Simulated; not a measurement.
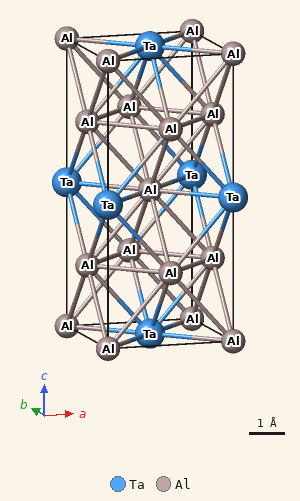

Normal modes of a crystal of TaAl$_{3}$ at 0.98 times its rest volume, space group I4/mmm (No. 139), at the zone centre. The picture is a ball-and-stick view of the conventional cell (2 times the calculation's cell), seen slightly off an axis. Lengths and directions refer to the drawn axes.

These are results of DFT PBEsol, scalar-relativistic, plane waves, PAW, not measurements.

The input:
```yaml
crystal:
  lattice:
    - [-1.9024041837, 1.9024041837, 4.2235083242]
    - [1.9024041837, -1.9024041837, 4.2235083242]
    - [1.9024041837, 1.9024041837, -4.2235083242]
  atoms:
    - { symbol: Ta, position: [0.5, 0.5, 0.0] }
    - { symbol: Al, position: [0.0, 0.0, 0.0] }
    - { symbol: Al, position: [0.75, 0.25, 0.5] }
    - { symbol: Al, position: [0.25, 0.75, 0.5] }
basis:
  ecutwfc: 420
kpoints:
  mp_grid: { grid: [16, 16, 16] }
hamiltonian:
  xc: pbesol
scf:
  occupations: { method: fermi_dirac, width: 0.15 }
output:
  eigenvalues: true
phonons:
  method: dfpt
  eigenvectors: true
```

Launched with:
```bash
dft run input.yaml --threads 1 --pin off --max-ram 3072MiB --backend cpu --events-out ev --progress --plain --runs-dir out
```

The frequencies depend somewhat on the k-mesh and the smearing.

> List the optical modes.

The calculation's cell holds 4 atoms, so there are 9 optical modes, in 6 levels. The optical modes span 2A₂u + 2E_u + B₁g + E_g. No level is unstable.

```csv
level,symmetry,frequency (cm⁻¹),activity
1,A₂u,168,infrared-active
2,E_u,215,infrared-active
3,B₁g,296,Raman-active
4,A₂u,326,infrared-active
5,E_u,345,infrared-active
6,E_g,371,Raman-active
```

The crystal is a metal, so free carriers screen the infrared response.

The modes drawn as arrows (one member of each degenerate set):

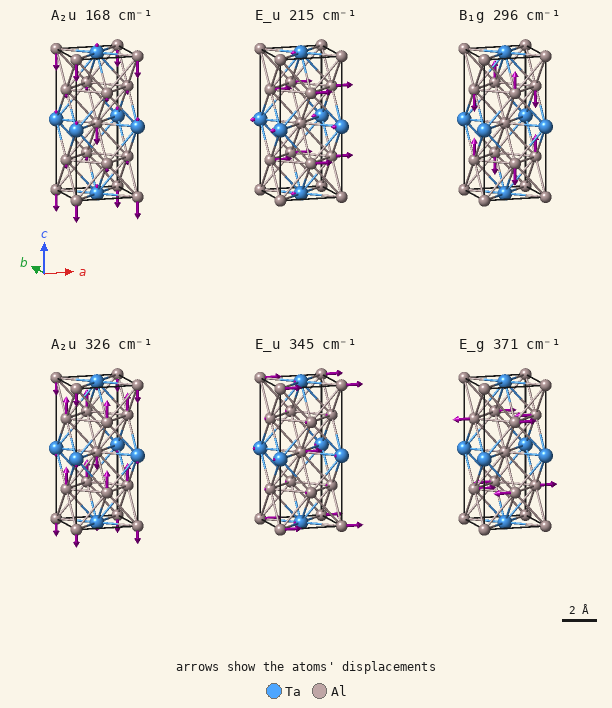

Run time: a run of the PBEsol phonon calculation behind this took 7 min of wall time on one thread of Arm Neoverse V1, with a peak memory of 2 GiB. The host was shared, and the program was a development build.
